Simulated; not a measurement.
**Si: geometry relaxation**

System: Si (P6₃/mmc, 4 atoms in the cell).
Method: DFT r2SCAN, scalar-relativistic, plane waves, PAW, no spin polarisation.

The structure derives from a Materials Project entry. Figures and captions count atoms from 1; the log counts them from 0 in places.

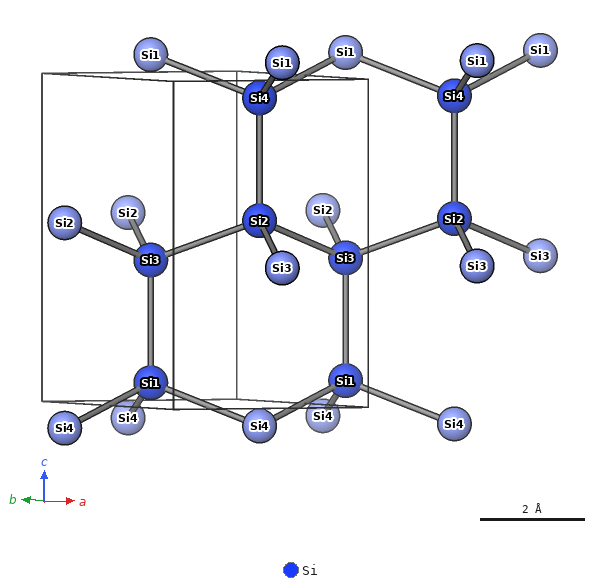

**Figure 1.** The structure as given in the input (ball-and-stick view of the cell of the calculation, repeated 2 × 1 × 1, seen at an oblique angle; neighbours outside the cell are drawn fainter; atoms are numbered from 1 in the order of the input). An atom can appear more than once, as a periodic image. Near neighbours in the periodic cell (some may lie outside the picture): Si has 4 Si at 2.35 to 2.37 Å.

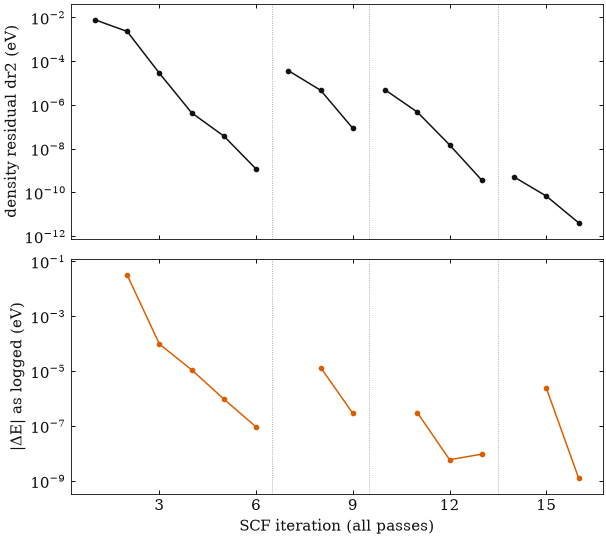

**Figure 2.** Convergence of the self-consistent field: density residual dr2 and size of the energy change against the SCF iteration. The dotted lines part the SCF passes of the relaxation: geometry steps, rejected trials and re-solves on a re-selected basis. The passes take 6, 3, 4 and 3 iterations.

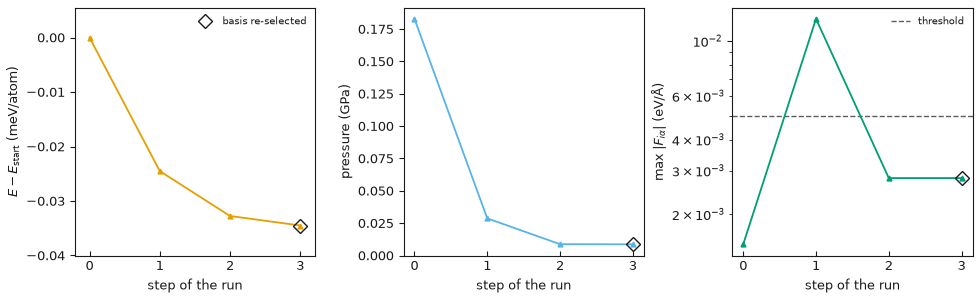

**Figure 3.** Progress of the relaxation, step by step (the first geometry is step 0 here and step 1 in the log). After 2 geometry steps the energy has fallen by next to nothing (0.0 meV per atom). Largest force component: 0.0015 eV/Å at the start, 0.0028 eV/Å at the end. The pressure goes from 0.18 to 0.01 GPa. No atom moves by more than 0.005 Å relative to the cell. A last SCF at the same geometry on a re-selected plane-wave basis shifts the energy by next to nothing (0.0 meV per atom).

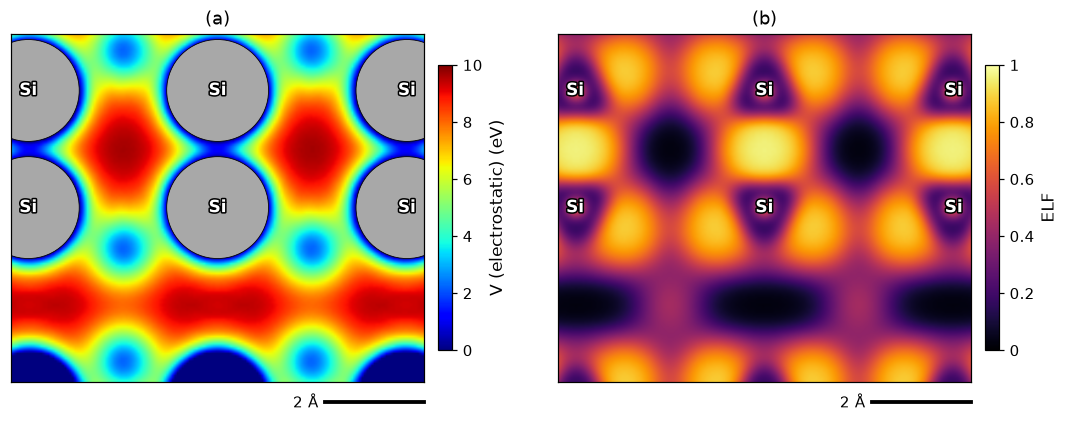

**Figure 4.** (a) electrostatic potential (local pseudopotential plus Hartree) felt by an electron; (b) electron localisation function on the (100) plane of the conventional cell. Grey discs, where drawn, cover atomic cores. Atoms in the plane: Si. Si–Si (2.37 Å): the ELF peaks at about 0.95 between the atoms (a covalent bond). Outside the cores the potential energy rises away from the atoms and is highest about 2.2 Å from the nearest atoms; outside the discs it spans about 10 eV, and its zero is arbitrary. In a PAW calculation such maps are meaningful between the atoms, not at the nuclei.

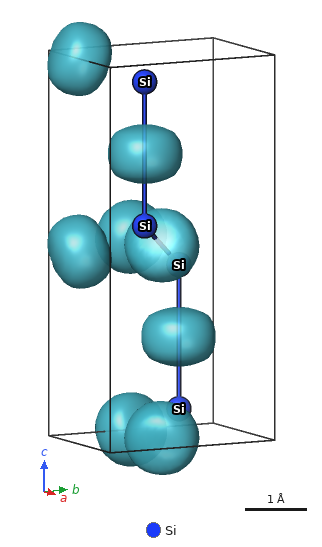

**Figure 5.** Isosurface of the ELF at 0.85 (cyan), seen at an oblique angle. Core shells and regions of very low density are left out. Sticks mark near contacts. The outline is the cell set on symmetry axes. The ELF exceeds this value in eight regions between bonded Si–Si atoms (shared pairs), counted in one cell of 4 atoms. Along the contacts the grid gives the following. Si–Si (2.35 Å): the ELF peaks at about 0.95 between the atoms, which marks a shared electron pair.

The input and output of the run follow.

Input file:
```yaml
crystal:
  lattice:
    - [3.8313174605, 0.0, 0.0]
    - [-1.9156587303, 3.3180182508, 0.0]
    - [0.0, 0.0, 6.3326220002]
  atoms:
    - { symbol: Si, position: [0.33333333, 0.66666667, 0.0630095] }
    - { symbol: Si, position: [0.66666667, 0.33333333, 0.5630095] }
    - { symbol: Si, position: [0.33333333, 0.66666667, 0.4369905] }
    - { symbol: Si, position: [0.66666667, 0.33333333, 0.9369905] }
basis:
  ecutwfc: 500
kpoints:
  mp_grid: { grid: [12, 12, 6] }
hamiltonian:
  xc: r2scan
scf:
  occupations: { method: gaussian, width: 0.02 }
output:
  forces: true
  stress: true
  eigenvalues: true
  write_density: true
  write_potential: true
  elf: true
  volumetric_format: npy
relax:
  adjacent_minimum: "off"
  f_tol: 0.005
  max_steps: 80
  cell: { stress_tol: 0.05 }
```

Command:
```bash
dft run input.yaml --threads 2 --pin off --max-ram 5120MiB --backend cpu --events-out ev --progress --plain --runs-dir out
```

Log:
```
Engine: dft, x86_64-unknown-linux-gnu
Pseudopotentials: kind: paw
Pseudopotential: Si, paw, valence charge 4, recommended cutoff 500 eV (meta_gga), Si.paw
Functional definition: r2SCAN
  parameter k0 = 0.174
  parameter k1 = 0.065
  parameter a1 = 4.9479
  exchange = r2scan_x(k0 = k0, k1 = k1, a1 = a1)
  correlation = r2scan_c
Crystal: 4 atoms, lattice volume = 80.503 Å³
Basis set: ecut = 500 eV, 2033 PW (Γ), exchange–correlation on 120×120×192 points (64 copies of the dense FFT grid, shifted against one another)
Bands: 12, of which v1, the nominal top of the filled ones, is band 8 counted from 1 (7 counted from 0)
Symmetry: 24 space group operations
Space group: P63/mmc (ITA 194), of the structure as read, at distance tolerance 4.3e-5 Å
k-points: 76 of 864
Non-local potential: Si, projectors of the file, l = 0: 2, l = 1: 2, l = 2: 2
PAW form: soft (Blöchl's): semilocal exchange-correlation on the pseudo side does not see the compensation charge
PAW frozen core: Si, regenerated for the run's functional (the file was generated under x = pbe(κ = 0.804, μ = 0.2195149727645171), c = pbe(β = 0.06672455060314922))
PAW one-centre angular grid: Si, 302 points (default); XC on 160 Gauss nodes
Initial density: superposition of atomic densities (neutral atoms: chi_scale 0, normalization atom), corrected by the library's trained network
Initial wavefunctions: pseudopotential atomic-orbital guess
Functional: x = r2scan, c = r2scan; τ floored in thin density (d = 2e-4 eV/Å³)
SCF iter   1: F=—  HF=-2556.183094 eV  |F-HF|=—  |Δ(HF+E_count)|=         —  Δρ=3.56e-3  dr2=7.76e-3  dr2_τ=2.45e-2  ethr=1.77e-3  ⟨swp⟩=6.7  Hψ=6950  notcnv=0
preconditioner: auto → none  [insulator: Δε(μ)=0.566 eV  Ē_g=8.373 eV  σ=0.020 eV  W_gap=1.00  n_scr=10 (ndim 8)  ℏωp=16.6 eV  f_vac=0.000  D(μ)=0.00/eV (n_scr^D=0)  ε∞_Penn≈4.9]
SCF iter   2: F=—  HF=-2556.214720 eV  |F-HF|=—  |Δ(HF+E_count)|=   3.16e-2  Δρ=2.03e-3  dr2=2.27e-3  dr2_τ=1.10e-5  ethr=4.85e-5  ⟨swp⟩=2.1  Hψ=2437  notcnv=0
SCF iter   3: F=—  HF=-2556.214623 eV  |F-HF|=—  |Δ(HF+E_count)|=   9.67e-5  Δρ=2.13e-4  dr2=2.80e-5  dr2_τ=1.16e-6  ethr=1.42e-5  ⟨swp⟩=3.0  Hψ=1572  notcnv=0
SCF iter   4: F=—  HF=-2556.214634 eV  |F-HF|=—  |Δ(HF+E_count)|=   1.11e-5  Δρ=3.84e-5  dr2=4.34e-7  dr2_τ=1.15e-8  ethr=1.75e-7  ⟨swp⟩=2.3  Hψ=1510  notcnv=0
iter 5 did not close the SCF: its close was put off for the readings that it lacked (scf_convergence_deferred on its scf_iter line)
SCF iter   5: F=-2556.214635 eV  HF=-2556.214635 eV  |F-HF|=8.39e-8  |Δ(HF+E_count)|=   9.55e-7  Δρ=1.12e-5  dr2=3.75e-8  dr2_τ=9.59e-10  ethr=2.71e-9  ⟨swp⟩=2.0  Hψ=1514  notcnv=0
SCF iter   6: F=-2556.214635 eV  HF=-2556.214635 eV  |F-HF|=1.10e-9  |Δ(HF+E_count)|=   9.19e-8  Δρ=1.63e-6  dr2=1.17e-9  dr2_τ=1.86e-11  ethr=2.34e-10  ⟨swp⟩=6.0  Hψ=5411  notcnv=0
SCF 1 converged in 6 iterations: F = -2556.214635 eV  dr2 = 1.17e-9
  greatest PAW one-centre occupation: 0.643 electrons in one spin orbital (limit 2), on the Si atom at site 3 (counted from 0), in its partial waves of l = 0
relax step   1: F+E_penalty+E_count = -2556.21463535 eV  Δ(F+E_penalty+E_count) = +0.000e0 eV  max|allowed force component| = 1.514e-3 eV/Å  Δτ_max = 0.0000 Å  P = +0.183 GPa  Ω = 80.503 Å³  (6 SCF iters, dr2 threshold 1.00e-7 eV, accepted)
Crystal: 4 atoms, lattice volume = 80.625 Å³
Initial density: handed on by an earlier stage of this run
Initial wavefunctions: those handed on with the density
iter 1 solved again at ethr=1.93e-7 eV; its pass at ethr=3.10e-3 eV (dr2=3.08e-5 eV) is discarded
SCF iter   1: F=—  HF=-2556.214719 eV  |F-HF|=—  |Δ(HF+E_count)|=         —  Δρ=1.78e-4  dr2=3.66e-5  dr2_τ=2.13e-6  ethr=1.93e-7  ⟨swp⟩=2.0  Hψ=7006  notcnv=0
preconditioner: auto → none  [insulator: Δε(μ)=0.609 eV  Ē_g=8.357 eV  σ=0.020 eV  W_gap=1.00  n_scr=10 (ndim 8)  ℏωp=16.5 eV  f_vac=0.000  D(μ)=0.00/eV (n_scr^D=0)  ε∞_Penn≈4.9]
SCF iter   2: F=—  HF=-2556.214732 eV  |F-HF|=—  |Δ(HF+E_count)|=   1.35e-5  Δρ=7.30e-5  dr2=4.65e-6  dr2_τ=1.28e-8  ethr=1.93e-7  ⟨swp⟩=2.6  Hψ=1499  notcnv=0
SCF iter   3: F=-2556.214733 eV  HF=-2556.214732 eV  |F-HF|=6.44e-8  |Δ(HF+E_count)|=   2.87e-7  Δρ=1.34e-5  dr2=8.46e-8  dr2_τ=6.18e-10  ethr=1.94e-9  ⟨swp⟩=7.9  Hψ=7033  notcnv=0
SCF 2 converged in 3 iterations: F = -2556.214733 eV  dr2 = 8.46e-8
relax step   2: F+E_penalty+E_count = -2556.21473251 eV  Δ(F+E_penalty+E_count) = -9.716e-5 eV  max|allowed force component| = 1.230e-2 eV/Å  Δτ_max = 0.0012 Å  P = +0.029 GPa  Ω = 80.625 Å³  energy of the carried Pulay correction = -5.784e-6 eV  (3 SCF iters, dr2 threshold 3.10e-7 eV, accepted)
Crystal: 4 atoms, lattice volume = 80.645 Å³
iter 1 solved again at ethr=2.53e-8 eV; its pass at ethr=3.10e-3 eV (dr2=4.04e-6 eV) is discarded
SCF iter   1: F=—  HF=-2556.214766 eV  |F-HF|=—  |Δ(HF+E_count)|=         —  Δρ=6.15e-5  dr2=4.85e-6  dr2_τ=1.13e-7  ethr=2.53e-8  ⟨swp⟩=2.1  Hψ=7009  notcnv=0
preconditioner: auto → none  [insulator: Δε(μ)=0.607 eV  Ē_g=8.357 eV  σ=0.020 eV  W_gap=1.00  n_scr=10 (ndim 8)  ℏωp=16.5 eV  f_vac=0.000  D(μ)=0.00/eV (n_scr^D=0)  ε∞_Penn≈4.9]
SCF iter   2: F=—  HF=-2556.214766 eV  |F-HF|=—  |Δ(HF+E_count)|=   3.05e-7  Δρ=2.28e-5  dr2=4.69e-7  dr2_τ=1.37e-9  ethr=2.53e-8  ⟨swp⟩=2.3  Hψ=1431  notcnv=0
SCF iter   3: F=—  HF=-2556.214766 eV  |F-HF|=—  |Δ(HF+E_count)|=   5.89e-9  Δρ=5.56e-6  dr2=1.48e-8  dr2_τ=6.43e-11  ethr=2.93e-9  ⟨swp⟩=2.4  Hψ=1435  notcnv=0
SCF iter   4: F=-2556.214766 eV  HF=-2556.214766 eV  |F-HF|=3.68e-11  |Δ(HF+E_count)|=   9.44e-9  Δρ=5.80e-7  dr2=3.59e-10  dr2_τ=2.23e-12  ethr=6.13e-11  ⟨swp⟩=7.2  Hψ=4952  notcnv=0
SCF 3 converged in 4 iterations: F = -2556.214766 eV  dr2 = 3.59e-10
relax step   3: F+E_penalty+E_count = -2556.21476628 eV  Δ(F+E_penalty+E_count) = -3.377e-5 eV  max|allowed force component| = 2.800e-3 eV/Å  Δτ_max = 0.0007 Å  P = +0.009 GPa  Ω = 80.645 Å³  energy of the carried Pulay correction = -6.760e-6 eV  (4 SCF iters, dr2 threshold 9.81e-9 eV, accepted)
Initial wavefunctions: pseudopotential atomic-orbital guess (no wavefunctions were taken with the density)
iter 1 solved again at ethr=4.52e-8 eV; its pass at ethr=3.10e-3 eV (dr2=7.23e-6 eV) is discarded
SCF iter   1: F=—  HF=-2556.214775 eV  |F-HF|=—  |Δ(HF+E_count)|=         —  Δρ=1.34e-6  dr2=5.07e-10  dr2_τ=1.04e-10  ethr=4.52e-8  ⟨swp⟩=3.1  Hψ=9680  notcnv=0
eigensolver tolerance schedule: the retry pair's looser diagonalisation over-reported the residual by 14270.16 of it (diagonalisation noise at 0.26 of the residual, at the tolerance the schedule requests for it); recorded, not acted on — ethr = c·dr2/N_el stays at c = 1.0e-1
preconditioner: auto → none  [insulator: Δε(μ)=0.608 eV  Ē_g=8.357 eV  σ=0.020 eV  W_gap=1.00  n_scr=10 (ndim 8)  ℏωp=16.5 eV  f_vac=0.000  D(μ)=0.00/eV (n_scr^D=0)  ε∞_Penn≈4.9]
SCF iter   2: F=—  HF=-2556.214773 eV  |F-HF|=—  |Δ(HF+E_count)|=   2.38e-6  Δρ=6.44e-7  dr2=6.79e-11  dr2_τ=2.60e-11  ethr=3.17e-12  ⟨swp⟩=3.3  Hψ=2046  notcnv=0
SCF iter   3: F=-2556.214773 eV  HF=-2556.214773 eV  |F-HF|=9.37e-11  |Δ(HF+E_count)|=   1.27e-9  Δρ=1.74e-7  dr2=4.11e-12  dr2_τ=1.71e-12  ethr=1.00e-12  ⟨swp⟩=6.3  Hψ=4212  notcnv=0
SCF 4 converged in 3 iterations: F = -2556.214773 eV  dr2 = 4.11e-12
  greatest PAW one-centre occupation: 0.643 electrons in one spin orbital (limit 2), on the Si atom at site 2 (counted from 0), in its partial waves of l = 0
relax step   4: F+E_penalty+E_count = -2556.21477289 eV  Δ(F+E_penalty+E_count) = -6.610e-6 eV  max|allowed force component| = 2.800e-3 eV/Å  Δτ_max = 0.0000 Å  P = +0.009 GPa  Ω = 80.645 Å³  stress off target by 1.56e-2 GPa  SCF on the basis re-selected at this cell (its energy is not comparable with the rows above)  (3 SCF iters)
basis re-selected at this cell: Δ(F+E_penalty+E_count) = -6.610e-6 eV, ΔP = -0.000 GPa vs the last step (what re-selecting the basis moved, of the pressure what is left beyond the Pulay correction that the steps carried, after the strain that the cell walked since its last selection, with what the two solves' SCF thresholds leave and, on support functions, any second-order correction that the steps lacked; it is no measure of the basis error at this ecutwfc). This SCF's stress stands 1.56e-2 GPa from its target on what of the cell is left free (relax.cell.stress_tol is 5.00e-2 GPa) and its largest allowed force component is 2.80e-3 eV/Å (relax.f_tol is 5.00e-3 eV/Å): within both
SCF converged after 3 iterations
Free energy (F): -2556.214773 eV
Harris-Foulkes:  -2556.214773 eV  (|F-HF|=9.37e-11)
Internal energy: -2556.214773 eV  (E = F + TS)
E sigma→0 (E₀):  -2556.214773 eV
Fermi energy:    6.656231 eV
--- Per-component energies (eV) ---
  E_band       = 12.914453
  E_kinetic    = 161.658059
  E_local      = -108.624453  (includes V_loc(G=0)·N_el)
  E_nonlocal   = 99.959084
  E_hartree    = 30.543512
  E_xc         = -206.020368
  E_vxc        = -198.977450  (∫ρ·V_xc dr)
  E_paw        = -2078.028618  (= ΣΔE_a)
  E_vpaw       = -9.974727  (= ΣTr[D̂ρ^β])
  E_aug_tail   = 0.000017  (compensation charges beyond the density's cutoff)
  E_vtau       = 7.786894  (kinetic-family band-sum trace: ∫τ·v_τ [+ j·A + Jᵃ·Aᵃ] dr)
  E_ewald      = -455.396272
  E_core_change = -0.305732  (= ΣΔE_core)
  E_smearing   = -0.000000  (= −TS)
  E_closure    = 0.000000  (closes the sum)
  Σ components = -2556.214773   (vs F -2556.214773, Δ=0.00e0)
--- Forces (eV/Å), atoms counted from 1 ---
  atom   1  Si     0.00000000    -0.00000000    -0.00279992
  atom   2  Si    -0.00000000     0.00000000    -0.00279992
  atom   3  Si     0.00000000    -0.00000000     0.00279992
  atom   4  Si    -0.00000000     0.00000000     0.00279992
  max |Σ_I F_I| component: 3.70e-17 eV/Å
--- Stress (GPa, compression-positive) ---
        0.005188       0.000000       0.000000
       -0.000000       0.005188       0.000000
        0.000000       0.000000       0.015624
  P = ⅓ Tr σ = 0.0087 GPa (0.087 kbar)
--- Band table (eV; the first three rows and the last of 76) ---
  k-point 0: bands = ["-6.4190", "-4.0280", "-1.1781", "4.7472", "4.7472", "5.9717", "6.3525", "6.3525", "7.7160", "8.5104", "8.5104", "8.8846"]
  k-point 1: bands = ["-6.3248", "-4.3648", "-0.6641", "4.8208", "4.8208", "5.1006", "6.1760", "6.1760", "7.8073", "8.6699", "8.6699", "9.2081"]
  k-point 2: bands = ["-6.0454", "-4.9987", "0.4958", "3.5389", "5.0361", "5.0361", "5.7863", "5.7863", "8.0745", "8.9716", "9.0504", "9.0504"]
  k-point 75: bands = ["-2.7992", "-2.7992", "-1.3842", "-1.3842", "1.6715", "1.6715", "4.2278", "4.2278", "8.1703", "8.1703", "10.2266", "10.2266"]
--- Relaxed structure (3 steps of the walk, 3 accepted, 1 SCFs on fresh bases) ---
  F+E_penalty+E_count = -2556.21477289 eV   max|allowed force component| = 2.800e-3 eV/Å   (the final SCF, on the basis selected at the relaxed cell)
  cell:  # Å, volume = 80.6445 Å³
    - [3.831908359285683, 2.887183204603521e-11, 0.0]
    - [-1.9159541796678452, 3.3185299841009135, 0.0]
    - [0.0, 0.0, 6.341819925170282]
  atoms:
    - { symbol: Si, position: [0.3333333333333333, 0.6666666666666665, 0.06309087847498429] }
    - { symbol: Si, position: [0.6666666666666666, 0.3333333333333333, 0.5630908784749844] }
    - { symbol: Si, position: [0.3333333333333333, 0.6666666666666665, 0.4369091215250157] }
    - { symbol: Si, position: [0.6666666666666666, 0.3333333333333333, 0.9369091215250158] }
```

Trajectory as extended XYZ (Å, eV, eV/Å), 4 frames, from step=1 to step=4:
```
4
Lattice="3.8313 0.0000 0.0000 -1.9157 3.3180 0.0000 0.0000 0.0000 6.3326" Properties=species:S:1:pos:R:3:forces:R:3 step=1 energy=-2556.21463 pressure_GPa=0.18
Si    0.0000    2.2120    0.3990    0.0000   0.0000  -0.0015
Si    1.9157    1.1060    3.5653    0.0000   0.0000  -0.0015
Si    0.0000    2.2120    2.7673    0.0000   0.0000   0.0015
Si    1.9157    1.1060    5.9336    0.0000   0.0000   0.0015
4
Lattice="3.8305 0.0000 0.0000 -1.9153 3.3173 0.0000 0.0000 0.0000 6.3448" Properties=species:S:1:pos:R:3:forces:R:3 step=2 energy=-2556.21473 pressure_GPa=0.03
Si    0.0000    2.2116    0.4010    0.0000   0.0000  -0.0123
Si    1.9153    1.1058    3.5734    0.0000   0.0000  -0.0123
Si    0.0000    2.2116    2.7714    0.0000   0.0000   0.0123
Si    1.9153    1.1058    5.9438    0.0000   0.0000   0.0123
4
Lattice="3.8319 0.0000 0.0000 -1.9160 3.3185 0.0000 0.0000 0.0000 6.3418" Properties=species:S:1:pos:R:3:forces:R:3 step=3 energy=-2556.21477 pressure_GPa=0.01
Si    0.0000    2.2124    0.4001    0.0000   0.0000  -0.0028
Si    1.9160    1.1062    3.5710    0.0000   0.0000  -0.0028
Si    0.0000    2.2124    2.7708    0.0000   0.0000   0.0028
Si    1.9160    1.1062    5.9417    0.0000   0.0000   0.0028
4
Lattice="3.8319 0.0000 0.0000 -1.9160 3.3185 0.0000 0.0000 0.0000 6.3418" Properties=species:S:1:pos:R:3:forces:R:3 step=4 energy=-2556.21477 pressure_GPa=0.01
Si    0.0000    2.2124    0.4001    0.0000   0.0000  -0.0028
Si    1.9160    1.1062    3.5710    0.0000   0.0000  -0.0028
Si    0.0000    2.2124    2.7708    0.0000   0.0000   0.0028
Si    1.9160    1.1062    5.9417    0.0000   0.0000   0.0028
```

Key numbers:

- outcome: converged
- space group (tolerance 0.01 Å): P6₃/mmc (194)
- electrons treated: 16
- free energy: −2556.2148 eV
- Fermi energy: 6.656 eV
- gap on the k-point mesh: 0.61 eV
- pressure: 0.01 GPa
- final volume: 80.64 Å³
- largest force (length of the vector) at the end: 0.003 eV/Å
- final cell: a = 3.832 Å, b = 3.832 Å, c = 6.342 Å, α = 90.00°, β = 90.00°, γ = 120.00°
- hardware: 2 threads of Intel Xeon (Granite Rapids), 192 GiB of memory available, shared host
- wall time: 9.6 s (CPU time 19 s)
- peak memory: 0.63 GiB
